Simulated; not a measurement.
# Sb (Fm-3m): convergence with wavefunction cutoff

Aim: find how far wavefunction cutoff must go before the results for Sb settle, at r2SCAN. This setting moves, with any that are tied to it; all else stays.

Program: an electronic-structure code. These are calculated values, not measurements. Logs are shortened: lines on timing, memory, paths and dates and some standing lists are left out, and cuts for length are marked.

### 1 Starting point

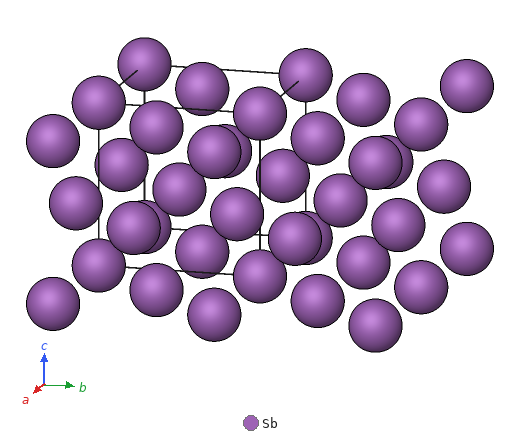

The structure, seen slightly off an axis (antimony purple).

This isn't the form of Sb at room conditions, which is rhombohedral.

### 2 With wavefunction cutoff 400 eV

Input file input.yaml:

```yaml
crystal:
  lattice:
    - [0.0, 2.3712425216, 2.3712425216]
    - [2.3712425216, 0.0, 2.3712425216]
    - [2.3712425216, 2.3712425216, 0.0]
  atoms:
    - { symbol: Sb, position: [0.0, 0.0, 0.0] }
hamiltonian:
  xc: r2scan
  pseudopotentials: { kind: nc, accuracy: stringent }
kpoints:
  mp_grid: { grid: [8, 8, 8] }
scf:
  occupations: { method: cold, width: 0.05 }
output:
  forces: true
  stress: true
  eigenvalues: true
basis:
  ecutwfc: "400 eV"
```

Potentials or basis: PseudoDojo stringent (PBE files).

Started as:

```sh
$ dft run input.yaml --threads 2 --pin off --max-ram 5632MiB --backend cpu --events-out ev --progress --plain --runs-dir out
```

Output:

```text
Warning: basis.ecutwfc = 400 eV is below the records' recommended 1360.569312 eV, and the density's cutoff is lower with it unless basis.ecutrho_ratio is high enough to keep the records' density cutoff: compare with a run at a higher cutoff
Warning: hamiltonian.xc reads the kinetic-energy density τ on the library's norm-conserving files, and those of Sb were made for PBE. This build holds files of Sb that were made for r²SCAN, which a deck under this functional can read where it names no table (hamiltonian.pseudopotentials.accuracy or source), types no xc_functional and has no exact exchange, max_exx_coeff or level of output.embedding that keeps them out. To compare such runs, type hamiltonian.pseudopotentials: {kind: paw, frozen_core: stored} on both or, where PAW refuses one, {kind: nc, accuracy: standard}
Warning: RAYON_NUM_THREADS=2 ignored (pool sized by the plan → 2); use --threads N
Engine: dft, aarch64-unknown-linux-gnu
Pseudopotentials: kind: nc
Pseudopotential: Sb, nc, valence charge 23, recommended cutoff 1360.569312 eV (normal), Sb.nc.paw (PseudoDojo's, or run here from an input of PseudoDojo's; its table is named by hamiltonian.pseudopotentials.accuracy)
Functional definition: r2SCAN
  parameter k0 = 0.174
  parameter k1 = 0.065
  parameter a1 = 4.9479
  exchange = r2scan_x(k0 = k0, k1 = k1, a1 = a1)
  correlation = r2scan_c
Crystal: 1 atoms, lattice volume = 26.666 Å³
Basis set: ecut = 400 eV, 531 PW (Γ), exchange–correlation on 96×96×96 points (64 copies of the dense FFT grid, shifted against one another)
Bands: 16, of which v1, the nominal top of the filled ones, is band 12 counted from 1 (11 counted from 0)
Symmetry: 48 space group operations
Space group: Fm-3m (ITA 225), of the structure as read, at distance tolerance 3.0e-5 Å
k-points: 29 of 512
Non-local potential: Sb, projectors of the file, l = 0: 2, l = 1: 2, l = 2: 2
Initial density: superposition of atomic densities (chi_scale 0.1, normalization cell)
Initial wavefunctions: pseudopotential atomic-orbital guess
Functional: x = r2scan, c = r2scan; τ floored in thin density (d = 2e-4 eV/Å³)
SCF iter   1: F=—  HF=-6812.448250 eV  |F-HF|=—  |Δ(HF+E_count)|=         —  Δρ=7.70e-1  dr2=4.40e1  dr2_τ=7.20e2  ethr=3.10e-3  ⟨swp⟩=7.1  Hψ=3257  notcnv=0
preconditioner: auto → none  [insulator: Δε(μ)=0.151 eV  Ē_g=22.825 eV  σ=0.050 eV  W_gap=0.74  n_scr=14 (ndim 8)  ℏωp=27.8 eV  f_vac=0.000  D(μ)=2.04/eV (n_scr^D=14)  ε∞_Penn≈2.5]
SCF iter   2: F=—  HF=-6790.124564 eV  |F-HF|=—  |Δ(HF+E_count)|=    2.23e1  S|Δr|=    0.00e0  Δρ=2.81e-1  dr2=3.01e0  dr2_τ=1.03e1  ethr=3.10e-3  ⟨swp⟩=4.7  Hψ=1613  notcnv=0  defer=21
SCF iter   3: F=—  HF=-6788.877089 eV  |F-HF|=—  |Δ(HF+E_count)|=    1.25e0  S|Δr|=    0.00e0  Δρ=8.05e-2  dr2=1.90e-1  dr2_τ=1.34e0  ethr=3.10e-3  ⟨swp⟩=2.1  Hψ=1038  notcnv=0  defer=21
SCF iter   4: F=—  HF=-6789.011734 eV  |F-HF|=—  |Δ(HF+E_count)|=   1.35e-1  S|Δr|=    0.00e0  Δρ=6.60e-3  dr2=1.44e-3  dr2_τ=1.02e-2  ethr=8.24e-4  ⟨swp⟩=3.4  Hψ=978  notcnv=0  defer=21
SCF iter   5: F=—  HF=-6789.014173 eV  |F-HF|=—  |Δ(HF+E_count)|=   2.44e-3  S|Δr|=    0.00e0  Δρ=2.54e-4  dr2=1.76e-5  dr2_τ=2.44e-5  ethr=6.26e-6  ⟨swp⟩=2.0  Hψ=847  notcnv=0  defer=21
SCF iter   6: F=—  HF=-6789.014182 eV  |F-HF|=—  |Δ(HF+E_count)|=   9.69e-6  S|Δr|=    0.00e0  Δρ=4.06e-5  dr2=4.30e-7  dr2_τ=4.43e-7  ethr=7.66e-8  ⟨swp⟩=2.2  Hψ=781  notcnv=0  defer=21
SCF iter   7: F=-6789.014182 eV  HF=-6789.014182 eV  |F-HF|=3.21e-9  |Δ(HF+E_count)|=   2.22e-7  S|Δr|=    0.00e0  Δρ=4.37e-6  dr2=4.27e-9  dr2_τ=7.70e-9  ethr=4.35e-10  ⟨swp⟩=13.1  Hψ=3094  notcnv=0
SCF 1 converged in 7 iterations: F = -6789.014182 eV  dr2 = 4.27e-9
SCF converged after 7 iterations
Stability not checked: this state was not tested for a lower state beside it, because cold or Methfessel-Paxton smearing, or corrected tetrahedra, fill the levels in a way that the test cannot read (fill_not_monotonic; see scf.lower_state_search)
Free energy (F): -6789.014182 eV
Harris-Foulkes:  -6789.014182 eV  (|F-HF|=3.21e-9)
Internal energy: -6789.012700 eV  (E = F + TS)
E sigma→0 (E₀):  -6789.013688 eV
Entropy (-TS):   -0.001482 eV (-1.482 meV/atom)
Fermi energy:    14.322066 eV
--- Per-component energies (eV) ---
  E_band       = -991.815394
  E_kinetic    = 2062.522376
  E_local      = -5978.881979  (includes V_loc(G=0)·N_el)
  E_nonlocal   = -121.124120
  E_hartree    = 1897.623733
  E_xc         = -967.034036
  E_vxc        = -800.321156  (∫ρ·V_xc dr)
  E_vtau       = 50.736634  (kinetic-family band-sum trace: ∫τ·v_τ [+ j·A + Jᵃ·Aᵃ] dr)
  E_ewald      = -3682.118674
  E_smearing   = -0.001482  (= −TS)
  E_closure    = -0.000000  (closes the sum)
  Σ components = -6789.014182   (vs F -6789.014182, Δ=0.00e0)
--- Forces (eV/Å), atoms counted from 1 ---
  atom   1  Sb    -0.00000000     0.00000000     0.00000000
  max |Σ_I F_I| component: 1.44e-32 eV/Å
--- Stress (GPa, compression-positive) ---
       -4.407546      -0.000000      -0.000000
       -0.000000      -4.407546       0.000000
       -0.000000       0.000000      -4.407546
  P = ⅓ Tr σ = -4.4075 GPa (-44.075 kbar)
--- Band table (eV; the first three rows and the last of 29) ---
  k-point 0: bands = ["-152.4003", "-101.3037", "-101.3037", "-101.3037", "-15.4283", "-15.4283", "-15.4283", "-14.7656", "-14.7656", "0.4963", "18.9127", "18.9127", "18.9127", "25.8259", "26.2587", "26.5715"]
  k-point 1: bands = ["-152.2815", "-100.8180", "-100.8180", "-100.4190", "-14.5162", "-14.5162", "-14.1674", "-13.3194", "-13.3194", "0.8073", "16.9286", "18.7392", "18.7392", "24.5247", "27.2410", "27.2410"]
  k-point 2: bands = ["-152.1628", "-100.2431", "-100.2431", "-99.7864", "-13.3422", "-13.3422", "-12.8429", "-12.3510", "-12.3510", "1.7094", "13.3798", "18.2704", "18.2704", "23.9083", "27.0499", "27.0499"]
  k-point 28: bands = ["-152.1831", "-100.4482", "-100.1606", "-100.1606", "-13.6811", "-13.6811", "-13.5619", "-12.7217", "-11.8568", "5.5538", "11.1938", "11.1938", "13.0333", "24.4467", "26.9538", "26.9538"]
```

Wall time 0.94 s (2 threads of Arm Neoverse V1, shared host); peak memory 0.26 GiB.

Results:

```
Free energy            : -6789.0142 eV
Pressure               : -4.4 GPa
Band gap on the k mesh : none (metal or under the smearing width)
```

### 3 With wavefunction cutoff 500 eV

input.yaml: that of step 2 with these lines changed.

```diff
@@ -19,2 +19,2 @@
 basis:
-  ecutwfc: "400 eV"
+  ecutwfc: "500 eV"
```

Potentials or basis: PseudoDojo stringent (PBE files).

Started as:

```sh
$ dft run input.yaml --threads 2 --pin off --max-ram 5632MiB --backend cpu --events-out ev --progress --plain --runs-dir out
```

It took 1.1 s on 2 threads of Arm Neoverse V1, shared host; peak memory 0.27 GiB.

Results:

- Free energy: -6873.3623 eV
- Pressure: -0.8 GPa
- Band gap on the k mesh: none (metal or under the smearing width)

### 4 With wavefunction cutoff 600 eV

input.yaml: that of step 3 with these lines changed.

```diff
@@ -19,2 +19,2 @@
 basis:
-  ecutwfc: "500 eV"
+  ecutwfc: "600 eV"
```

Started as:

```sh
$ dft run input.yaml --threads 2 --pin off --max-ram 5632MiB --backend cpu --events-out ev --progress --plain --runs-dir out
```

Wall time 1.5 s (2 threads of Arm Neoverse V1, shared host); peak memory 0.29 GiB.

What came out:

```yaml
Free_energy: -6915.1504 eV
Pressure: -0.1 GPa
Band_gap_on_the_k_mesh: none (metal or under the smearing width)
```

### 5 With wavefunction cutoff 700 eV

input.yaml: that of step 4 with these lines changed.

```diff
@@ -19,2 +19,2 @@
 basis:
-  ecutwfc: "600 eV"
+  ecutwfc: "700 eV"
```

Started as:

```sh
$ dft run input.yaml --threads 2 --pin off --max-ram 5632MiB --backend cpu --events-out ev --progress --plain --runs-dir out
```

Wall time 1.6 s (2 threads of Arm Neoverse V1, shared host); peak memory 0.32 GiB.

Results:

```
Free energy            : -6935.2724 eV
Pressure               : 1.1 GPa
Band gap on the k mesh : none (metal or under the smearing width)
```

### 6 With wavefunction cutoff 850 eV

input.yaml: that of step 5 with these lines changed.

```diff
@@ -19,2 +19,2 @@
 basis:
-  ecutwfc: "700 eV"
+  ecutwfc: "850 eV"
```

Potentials or basis: PseudoDojo stringent (PBE files).

Started as:

```sh
$ dft run input.yaml --threads 2 --pin off --max-ram 5632MiB --backend cpu --events-out ev --progress --plain --runs-dir out
```

Wall time 2.1 s (2 threads of Arm Neoverse V1, shared host); peak memory 0.35 GiB.

The run converged. Its results:

- Free energy: -6946.9360 eV
- Pressure: 1.7 GPa
- Band gap on the k mesh: none (metal or under the smearing width)

### 7 With wavefunction cutoff 1000 eV

input.yaml: that of step 6 with these lines changed.

```diff
@@ -19,2 +19,2 @@
 basis:
-  ecutwfc: "850 eV"
+  ecutwfc: "1000 eV"
```

Started as:

```sh
$ dft run input.yaml --threads 2 --pin off --max-ram 5632MiB --backend cpu --events-out ev --progress --plain --runs-dir out
```

Wall time 2.9 s (2 threads of Arm Neoverse V1, shared host); peak memory 0.4 GiB.

It converged, with:

```yaml
Free_energy: -6949.9280 eV
Pressure: 1.8 GPa
Band_gap_on_the_k_mesh: none (metal or under the smearing width)
```

### 8 With wavefunction cutoff 1200 eV

input.yaml: that of step 7 with these lines changed.

```diff
@@ -19,2 +19,2 @@
 basis:
-  ecutwfc: "1000 eV"
+  ecutwfc: "1200 eV"
```

Started as:

```sh
$ dft run input.yaml --threads 2 --pin off --max-ram 5632MiB --backend cpu --events-out ev --progress --plain --runs-dir out
```

Wall time 3.5 s (2 threads of Arm Neoverse V1, shared host); peak memory 0.47 GiB.

Results (log left out):

```yaml
Free_energy: -6950.5556 eV
Pressure: 1.9 GPa
Band_gap_on_the_k_mesh: none (metal or under the smearing width)
```

### 9 With wavefunction cutoff 1400 eV

input.yaml: that of step 8 with these lines changed.

```diff
@@ -19,2 +19,2 @@
 basis:
-  ecutwfc: "1200 eV"
+  ecutwfc: "1400 eV"
```

Potentials or basis: PseudoDojo stringent (PBE files).

Started as:

```sh
$ dft run input.yaml --threads 2 --pin off --max-ram 5632MiB --backend cpu --events-out ev --progress --plain --runs-dir out
```

Wall time 4.2 s (2 threads of Arm Neoverse V1, shared host); peak memory 0.58 GiB.

Results (log left out):

```
Free energy            : -6950.5885 eV
Pressure               : 2.0 GPa
Band gap on the k mesh : none (metal or under the smearing width)
```

### 10 With wavefunction cutoff 1700 eV

input.yaml: that of step 9 with these lines changed.

```diff
@@ -19,2 +19,2 @@
 basis:
-  ecutwfc: "1400 eV"
+  ecutwfc: "1700 eV"
```

Started as:

```sh
$ dft run input.yaml --threads 2 --pin off --max-ram 5632MiB --backend cpu --events-out ev --progress --plain --runs-dir out
```

Wall time 5 s (2 threads of Arm Neoverse V1, shared host); peak memory 0.66 GiB.

The run converged. Its results:

```yaml
Free_energy: -6950.5898 eV
Pressure: 2.0 GPa
Band_gap_on_the_k_mesh: none (metal or under the smearing width)
```

### 11 Summary

| wavefunction cutoff | energy less the tightest run, at zero smearing (meV/atom) | pressure (GPa) | SCF cycles | CPU time (s) | peak memory (GiB) |
| --- | --- | --- | --- | --- | --- |
| 400 eV | 161575.63 | -4.41 | 7 | 1.7 | 0.26 |
| 500 eV | 77227.54 | -0.76 | 7 | 2.1 | 0.27 |
| 600 eV | 35439.46 | -0.09 | 7 | 2.8 | 0.29 |
| 700 eV | 15317.44 | 1.12 | 7 | 3.1 | 0.32 |
| 850 eV | 3653.83 | 1.66 | 6 | 4.1 | 0.35 |
| 1000 eV | 661.84 | 1.84 | 6 | 5.6 | 0.4 |
| 1200 eV | 34.19 | 1.95 | 6 | 6.9 | 0.47 |
| 1400 eV | 1.27 | 1.96 | 6 | 8.3 | 0.58 |
| 1700 eV | 0.00 | 1.96 | 6 | 9.7 | 0.66 |

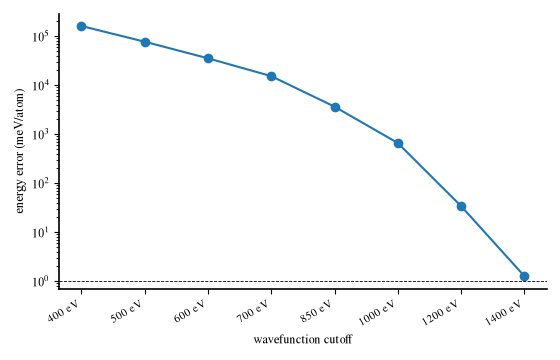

Size of the energy error against the tightest run, which is left out; errors under 0.01 meV/atom are drawn at 0.01, and the dashed line marks 1 meV/atom.

Against the tightest run, the pressure stays within 0.1 GPa from 1200 eV on. Not settled before the last step: the energy (to 1 meV/atom). The tightest run that finished is the yardstick and may itself not be fully converged.

Caveats: the meta-GGA runs on potentials made for a GGA; the potentials were made for another functional, which shifts forces and pressure.
